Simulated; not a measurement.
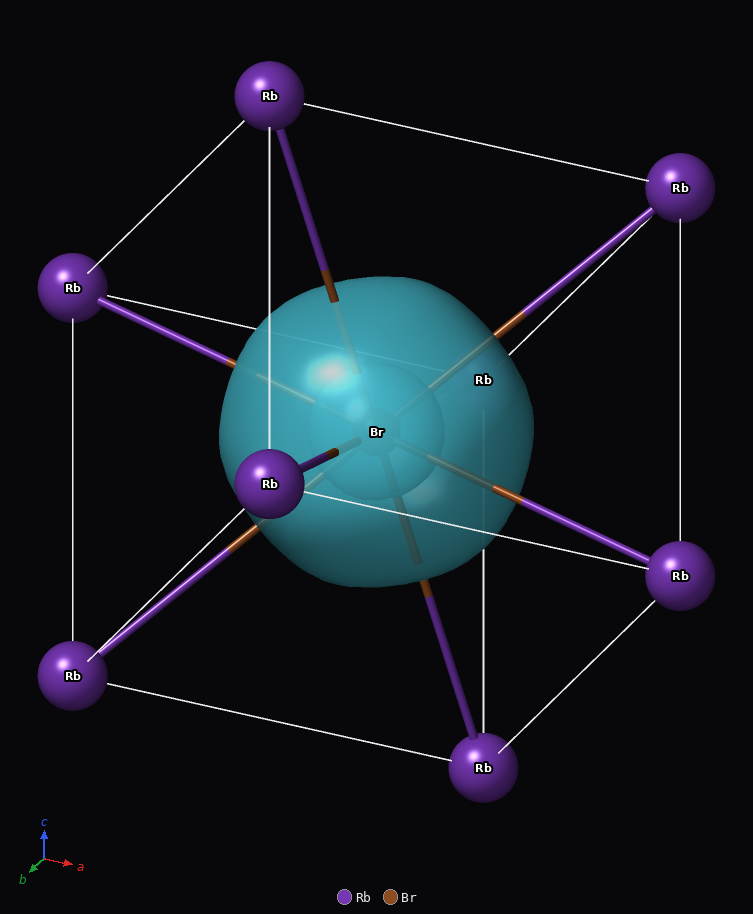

Figure. RbBr. Isosurface of the electron localisation function at 0.7 (cyan), seen at an oblique angle. Only the valence region is drawn (cores and ρ < 0.01 e/Å³ removed). Sticks mark near contacts.

Space group P4/mmm; a structure from a database of computed crystals, not necessarily the ambient phase; started from the database structure prototype, which need not be the ambient phase; changed on purpose from its base cell (uniaxial z strain -3.7%).

These are results of an electronic-structure code, DFT, r2SCAN, plane waves, PAW, not measurements.

### Where are the electrons localised?

At this value the surface marks out one region wrapped around Br (its valence shell), counted in one cell of 2 atoms. Any copies at cell faces, edges or corners count once. Profiles from the grid: Rb–Br (3.53 Å): the ELF is about 0.05 at the midpoint; a largely ionic contact.

### Metal or insulator at this level of theory?

It is gapped, with a Kohn–Sham gap of 4.8 eV on the k-point mesh, an upper bound to the gap of this method.

Cost: the r2SCAN single point behind this (2 atoms in its input) needed 3.8 s of wall time on 4 threads of Arm Neoverse N1, with a peak memory of 0.58 GiB. Command: `dft run input.yaml --threads 4 --pin off --max-ram 3686MiB --backend cpu --events-out ev --progress --plain --runs-dir out`. The host was shared, and the program was a development build.
